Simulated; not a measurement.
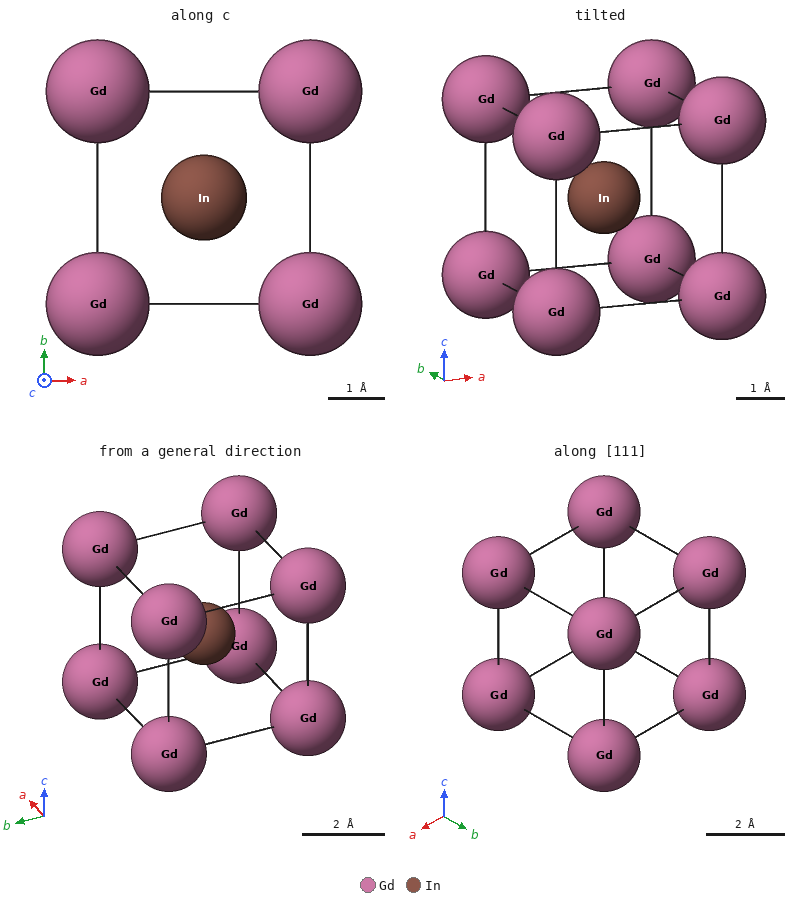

The image is a spheres-only drawing of a crystal, viewed along the c axis, slightly off an axis, from a general direction and along [111]. The parallelepiped is the conventional unit cell.

> What is the formula unit?

GdIn. The cell holds 1 Gd, 1 In, counting shared atoms by their share.

> State the space group and its number.

Pm-3m (No. 221), with Gd on 1a and In on 1b.

> To which structure type does it belong?

Caesium chloride (CsCl, B2) type.

Provenance: a structure as deposited in the Crystallography Open Database. Earlier steps of the study, as a rule a relaxation of our own, may have changed the cell and positions, so they can lie some per cent off the listed ones. The program was used for an electronic-structure calculation on it.

Run time: the run behind this (2 atoms in its input) needed 4.1 min (wall time) on 2 threads of Arm Neoverse V2, with a peak memory of 1.3 GiB. The host was shared, and the program was a development build.
